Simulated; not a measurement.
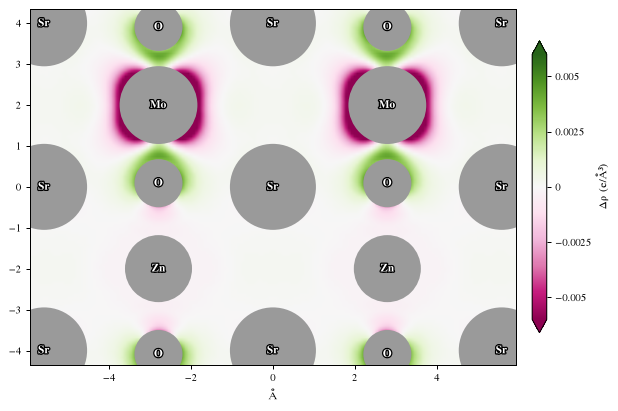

Sr₂ZnMoO₆: difference of two self-consistent densities at the same geometry, ρ(PBE+U) − ρ(PBE), on the (100) plane of the conventional cell. Grey discs cover the cores, where the PAW densities can't be compared. Cores are masked to 1.0 Å (Sr), 0.8 Å (Zn), 1.0 Å (Mo) and 0.6 Å (O).

Space group I4/m. Effective Hubbard U: 4.4 eV on Mo d.

Both runs: unnamed code, scalar-relativistic, plane waves and PAW, same cutoff, k-points and PAW files (made with PBE).

> How does the change of level move the electrons?

Against PBE, and outside the masked cores, the largest gain, 0.004 e/Å³, lies 0.7 Å from an oxygen nucleus and 1.2 Å from a molybdenum one, and the largest loss lies at the edge of the masked core of Mo.
Bader charges are Sr +1.61, Zn +1.34, Mo +2.71 and O −1.21 e with PBE and Sr +1.61, Zn +1.34, Mo +2.78 and O −1.22 e with PBE+U.
At this volume the pressure is 4 GPa with PBE and 4 GPa with PBE+U.
The gap on the mesh is 2.17 eV with PBE and 2.26 eV with PBE+U.

Cost: of two timed runs behind this (inputs of 10 atoms), the shorter took 29 s of wall time and the longer 30 s, on 2 threads of AMD EPYC 9R45 (Zen 5). The hosts were shared, so the times are rough. The program was a development build.
